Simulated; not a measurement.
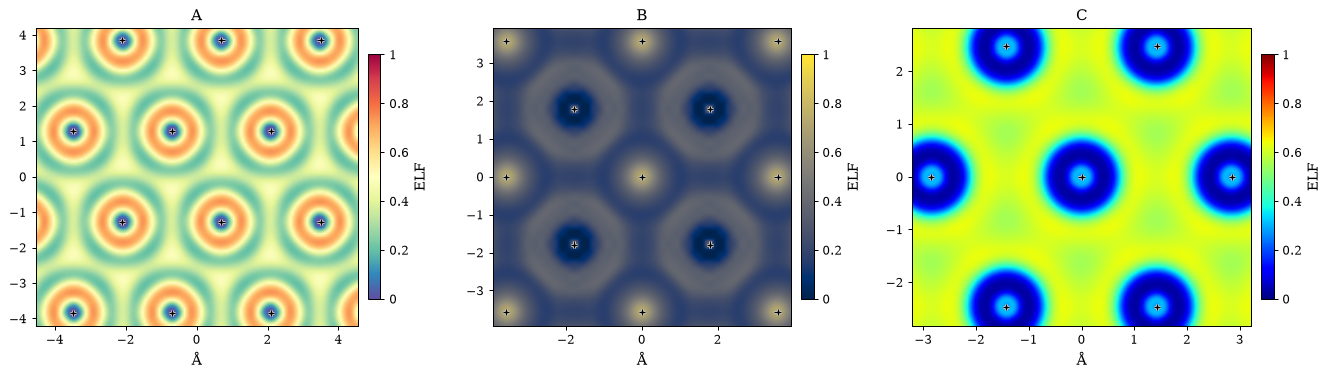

The electron localisation function of 3 systems, each on a plane through atoms (crosses mark nuclei in the plane).

Method: DFT PBE, scalar-relativistic, plane waves, PAW.

System 1: Al, the (111) plane of the conventional cell. Space group Fm-3m; computed without spin polarisation.

```
Al
1.0
     4.04062    0.00000    0.00000
     0.00000    4.04062    0.00000
     0.00000    0.00000    4.04062
Al
4
Direct
  0.00000 0.00000 0.00000
  0.50000 0.50000 0.00000
  0.50000 0.00000 0.50000
  0.00000 0.50000 0.50000
```

System 2: W, the (101) plane of the conventional cell. Space group R-3m; a generated structure, not necessarily the stable one.

```yaml
crystal:
  lattice:
    - [1.39727, 2.42015, 0.00000]
    - [-2.79455, 0.00000, 0.00000]
    - [0.00000, 0.00000, 7.31585]
  atoms:
    - { symbol: W, position: [0.00000, 0.00000, 0.00000] }
    - { symbol: W, position: [0.66667, 0.33333, 0.33333] }
    - { symbol: W, position: [0.33333, 0.66667, 0.66667] }
```

System 3: Ni3Ge, the (001) plane of the conventional cell. Space group Pm-3m; a structure from a database of computed crystals, not necessarily the ambient phase; computed without spin polarisation.

Q: Which map belongs to which system?

A: Panel A is system 2, W: the plane holds W. W–W (2.79 Å): the ELF is about 0.35 at the midpoint. Panel B is system 3, Ni3Ge: the plane holds Ni and Ge. Ni–Ge (2.53 Å): the ELF is about 0.35 at the midpoint. Panel C is system 1, Al: the plane holds Al. Al–Al (2.86 Å): the ELF peaks at about 0.65 between the atoms.

Wall time of the runs: PBE cell relaxation (2 runs), 2.4 to 36 s each on 1 to 2 threads of Arm Neoverse V1; PBE single point (3 atoms), 2.6 min on one thread of AMD EPYC (Zen 3). Launch command of the longest: `dft run input.yaml --threads 1 --pin off --max-ram 2560MiB --backend cpu --events-out ev --progress --plain --runs-dir out`. The times give a sense of scale, and aren't a controlled comparison. The hosts were shared with other jobs. The program was a development build.
